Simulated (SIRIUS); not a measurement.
System: fcc Rh, space group Fm-3m (No. 225), 1 atom in the primitive cell. The cell is scaled at fixed shape and fractional positions; at the middle volume, cubic a = 3.796 Å. Method: PBEsol, all-electron FP-LAPW, no spin polarisation, no spin-orbit coupling, 12×12×12 k mesh, Fermi-Dirac smearing of 0.05 eV (SIRIUS 7.12.0).

It is a metal. At 13.67 Å³/atom some levels near the Fermi level are X single above at +0.54 eV, Γ double below at −1.02 eV, W single below at −1.24 eV and Γ band bottom at −8.10 eV (named by k point, degeneracy and side).

**How does each level move against the Fermi level from 12.85 Å³/atom to 14.49 Å³/atom?**

X single above goes from +0.60 to +0.49 eV, Γ double below goes from −1.12 to −0.93 eV, W single below goes from −1.39 to −1.11 eV and Γ band bottom goes from −8.57 to −7.67 eV. The Fermi level lies 8.57 eV above the band bottom at the smallest volume and 7.67 eV at the largest, a power law of about V^−0.93.

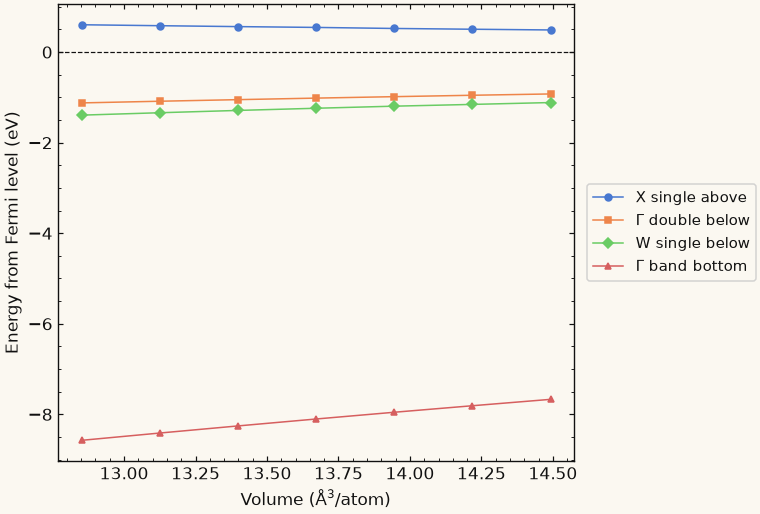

Levels at named k points against volume, from the Fermi level of each run. Each is named by its point, its degeneracy (spin aside) and its side of the Fermi level at the middle volume, where it is the nearest level on that side; the band bottom is the lowest valence level above the core-like shells.

```
       volume  X single above (eV)  Γ double below (eV)  W single below (eV)  Γ band bottom (eV)
12.85 Å³/atom                 0.60                −1.12                −1.39               −8.57
13.12 Å³/atom                 0.58                −1.09                −1.34               −8.41
13.40 Å³/atom                 0.56                −1.05                −1.29               −8.26
13.67 Å³/atom                 0.54                −1.02                −1.24               −8.10
13.94 Å³/atom                 0.52                −0.98                −1.20               −7.95
14.22 Å³/atom                 0.50                −0.95                −1.16               −7.81
14.49 Å³/atom                 0.49                −0.93                −1.11               −7.67
```

The k mesh is thin for a metal, so its Fermi level is uncertain. The Fermi level is that of this mesh and smearing.

Wall time of the runs: PBEsol equation of state (6 runs), 24 s each; PBEsol single point, 24 s. They ran on one thread of Arm Neoverse V1. The times give a sense of scale, and aren't a controlled comparison. The hosts were shared with other jobs, which can slow a run.
